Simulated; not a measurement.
# Self-consistent run of Cr3Os

Wanted: energy, forces and, where spin is on, moments of Cr3Os in this cell. Cr3Os is taken in its deposited structure (space group Pm-3n), 8 atoms in the cell. Source: COD entry 2106170; the sample's temperature and pressure aren't taken into account.

Computed with an electronic-structure code (DFT PBE, PAW, plane waves, scalar-relativistic, unless a step's input says otherwise).

5 further runs of the same task are left out: 4 that didn't finish, 1 set aside as unsound or not needed. Runs told in other sessions of the task aren't counted.

## 1. The structure to begin with

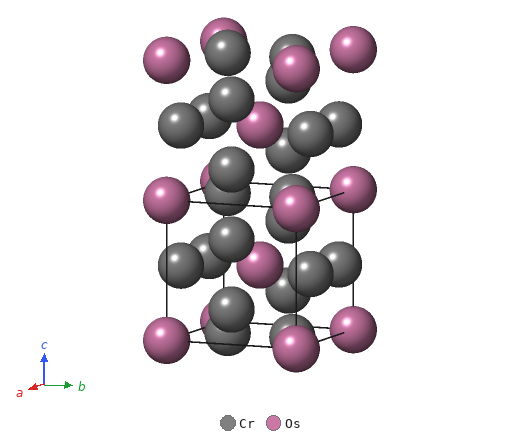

The starting structure, seen slightly off an axis (chromium grey, osmium pink). 1×1×2 cells are drawn. Atoms on the faces are drawn again on the opposite ones.

As a file:

```cif
data_structure
_symmetry_space_group_name_H-M 'Pm-3n'
_symmetry_Int_Tables_number 223
_cell_length_a 4.6842
_cell_length_b 4.6842
_cell_length_c 4.6842
_cell_angle_alpha 90.000
_cell_angle_beta 90.000
_cell_angle_gamma 90.000
_cell_volume 102.78
loop_
_atom_site_label
_atom_site_type_symbol
_atom_site_symmetry_multiplicity
_atom_site_Wyckoff_symbol
_atom_site_fract_x
_atom_site_fract_y
_atom_site_fract_z
_atom_site_occupancy
Cr1 Cr 6 c 0.25000 0.00000 0.50000 1
Os1 Os 2 a 0.00000 0.00000 0.00000 1
```

In tables a label like Os8 counts atoms in the order of input.yaml; a structure file may count by element.

The search for lower states is off throughout, and inputs that name a mixer don't switch to direct minimisation unless they say so. Spin is collinear, with starting moments Cr1 3.00, Cr2 3.00, Cr3 3.00, Cr4 3.00, Cr5 3.00, Cr6 3.00, Os7 -2.00, Os8 -2.00 μB. β is the mixing step of the charge; the magnetisation has a step of its own, which the program sets unless it is named.

## 2. The run

The input, input.yaml:

```yaml
crystal:
  lattice:
    - [4.6842, 0.0, 0.0]
    - [0.0, 4.6842, 0.0]
    - [0.0, 0.0, 4.6842]
  atoms:
    - { symbol: Cr, position: [0.25, 0.0, 0.5], spin: 3.0 }
    - { symbol: Cr, position: [0.5, 0.75, 0.0], spin: 3.0 }
    - { symbol: Cr, position: [0.75, 0.0, 0.5], spin: 3.0 }
    - { symbol: Cr, position: [0.5, 0.25, 0.0], spin: 3.0 }
    - { symbol: Cr, position: [0.0, 0.5, 0.75], spin: 3.0 }
    - { symbol: Cr, position: [0.0, 0.5, 0.25], spin: 3.0 }
    - { symbol: Os, position: [0.0, 0.0, 0.0], spin: -2.0 }
    - { symbol: Os, position: [0.5, 0.5, 0.5], spin: -2.0 }
magnetization:
  spin_polarized: true
hamiltonian:
  xc: pbe
  pseudopotentials: { kind: paw }
basis:
  ecutwfc: 420
kpoints:
  mp_grid: { grid: [5, 5, 5] }
scf:
  occupations: { method: gaussian, width: 0.05 }
  lower_state_search: "off"
  algorithm: density_mixing
  max_iter: 80
  mixing: { algorithm: broyden, ndim: 8, beta: 3.0 }
output:
  forces: true
  stress: true
```

Launch:

```
$ dft run input.yaml --threads 2 --pin off --max-ram 5120MiB --backend cpu --events-out ev --progress --plain --runs-dir out
```

Log:

```text
Error: invalid value for `scf.mixing.beta`: must be finite and in (0, 1]; got 3
```

It took 0.03 s on 2 threads of Arm Neoverse V1, shared host; peak memory 0.031 GiB.

## 3. Reading the log

The input was refused before the first iteration. Its message: invalid value for `scf.mixing.beta`: must be finite and in (0, 1]; got 3

Changes to try, each on the first input: β lowered to 0.75; back to the default settings.

## 4. β lowered to 0.75

Edit input.yaml of step 2 so:

```diff
@@ -28,3 +28,3 @@
   max_iter: 80
-  mixing: { algorithm: broyden, ndim: 8, beta: 3.0 }
+  mixing: { algorithm: broyden, ndim: 8, beta: 0.75 }
 output:
```

Launch:

```
$ dft run input.yaml --threads 2 --pin off --max-ram 5120MiB --backend cpu --events-out ev --progress --plain --runs-dir out
```

Log, cut to the lines that bear on the results:

```text
[...]
Pseudopotentials: kind: paw
Pseudopotential: Cr, paw, valence charge 14, recommended cutoff 420 eV (normal), Cr.paw
Pseudopotential: Os, paw, valence charge 16, recommended cutoff 420 eV (normal), Os.paw
Functional definition: PBE
[...]
Crystal: 8 atoms, lattice volume = 102.779 Å³
Basis set: ecut = 420 eV, 2007 PW (Γ), exchange–correlation on 64×64×64 points (8 copies of the dense FFT grid, shifted against one another)
Bands: 83, of which v1, the nominal top of the filled ones, is band 58 counted from 1 (57 counted from 0)
Symmetry: 48 space group operations
Space group: Pm-3n (ITA 223), of the structure as read, at distance tolerance 4.7e-5 Å
Magnetic group: BNS 223.104 (UNI 1606), of the structure as read, at distance tolerance 4.7e-5 Å
k-points: 10 of 125
[...]
Starting moments: Σ|m| = 22 μB on 8 of 8 sites
[...]
WARN: the starting moments were not kept: the SCF closed with an absolute magnetisation of 1.4e-4 μB, where they sum to 22 μB in size (8 sites). That is at most 0.1 of that sum. Measured as dr2_m measures the in/out step, that magnetisation stands 3.5e-9 eV from none, at or under the [...]
SCF converged after 30 iterations
Magnetization: 0.0001 μB (58.0001 up, 57.9999 down)
Absolute magnetization: 0.0001 μB (∫|ρ↑−ρ↓|, with the PAW one-centre terms)
Spin contamination: 0.0000 ħ² per cell (⟨S²⟩ above its minimum at these occupations)
[...]
Free energy (F): -43035.287347 eV
[...]
E sigma→0 (E₀):  -43035.277803 eV
Entropy (-TS):   -0.019089 eV (-2.386 meV/atom)
Fermi energy:    20.006121 eV
[...]
--- Forces (eV/Å), atoms counted from 1 ---
  atom   1  Cr    -0.00000000     0.00000000     0.00000000
  atom   2  Cr    -0.00000000     0.00000000     0.00000000
  atom   3  Cr     0.00000000    -0.00000000     0.00000000
  atom   4  Cr     0.00000000    -0.00000000     0.00000000
  atom   5  Cr     0.00000000     0.00000000     0.00000000
  atom   6  Cr     0.00000000     0.00000000    -0.00000000
  atom   7  Os     0.00000000     0.00000000    -0.00000000
  atom   8  Os     0.00000000     0.00000000     0.00000000
[...]
--- Stress (GPa, compression-positive) ---
       -7.167832       0.000000       0.000000
        0.000000      -7.167832       0.000000
        0.000000       0.000000      -7.167832
  P = ⅓ Tr σ = -7.1678 GPa (-71.678 kbar)
```

Run time: 20 s. Hardware: 2 threads of Arm Neoverse V1, shared host; peak memory 0.48 GiB.

Converged in 30 iterations, non-magnetic, no gap on the k-mesh.

## 5. Back to the default settings

Edit input.yaml of step 2 so:

```diff
@@ -26,5 +26,2 @@
   lower_state_search: "off"
-  algorithm: density_mixing
-  max_iter: 80
-  mixing: { algorithm: broyden, ndim: 8, beta: 3.0 }
 output:
```

Launch:

```
$ dft run input.yaml --threads 2 --pin off --max-ram 5120MiB --backend cpu --events-out ev --progress --plain --runs-dir out
```

Its history (converged in 24 iterations):

| iteration | Harris–Foulkes energy + 43037 (eV) | largest residual (eV) | M (μB) | ∫|m| (μB) |
| --- | --- | --- | --- | --- |
| 1 | 0.7977 | 2.93e+01 | 6.27 | 8.69 |
| 2 | 3.3546 | 1.06e+01 | 6.30 | 8.96 |
| 3 | 3.5760 | 6.43e+00 | 5.82 | 8.13 |
| 4 | 3.4301 | 3.73e+00 | 5.61 | 7.57 |
| 5 | 2.9759 | 2.71e+00 | 5.10 | 6.76 |
| 6 | 2.6787 | 1.75e+00 | 4.87 | 6.25 |
| 8 | 2.3025 | 1.05e+00 | 3.97 | 4.99 |
| 10 | 1.8283 | 2.35e-01 | 2.39 | 2.85 |
| 12 | 1.7197 | 3.97e-03 | 0.80 | 0.81 |
| 13 | 1.7149 | 1.11e-03 | 0.84 | 0.85 |
| 15 | 1.7134 | 2.79e-04 | 0.60 | 0.61 |
| 17 | 1.7128 | 2.27e-05 | 0.28 | 0.28 |
| 19 | 1.7127 | 3.30e-06 | 0.07 | 0.07 |
| 20 | 1.7127 | 2.82e-07 | 0.02 | 0.02 |
| 22 | 1.7127 | 2.23e-09 | 0.00 | 0.00 |
| 24 | 1.7127 | 5.54e-11 | 0.00 | 0.00 |

Wall time 15 s (2 threads of Arm Neoverse V1, shared host); peak memory 0.48 GiB.

Converged in 24 iterations, non-magnetic, no gap on the k-mesh. Against step 4: the same free energy.

## 6. The histories together

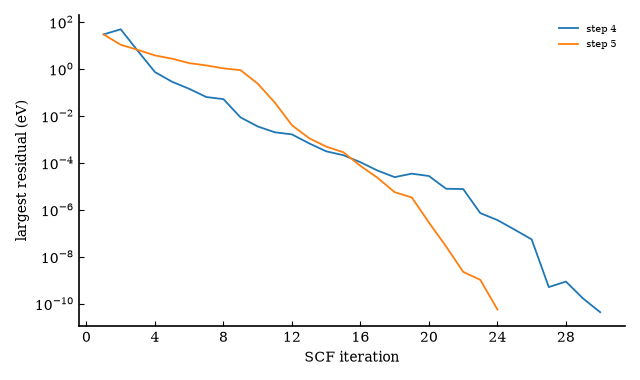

Residual along the iterations.

## 7. Summary of results

| quantity | value |
| --- | --- |
| first try | input refused |
| step 4: β lowered to 0.75 | converged in 30 iterations |
| step 5: the default settings | converged in 24 iterations |
| state reached in step 5 | non-magnetic, no gap on the k-mesh |
| largest force there | 0.000 eV/Å |

The run converges under 2 of the 2 changes tried; with “the default settings” it takes 24 iterations.
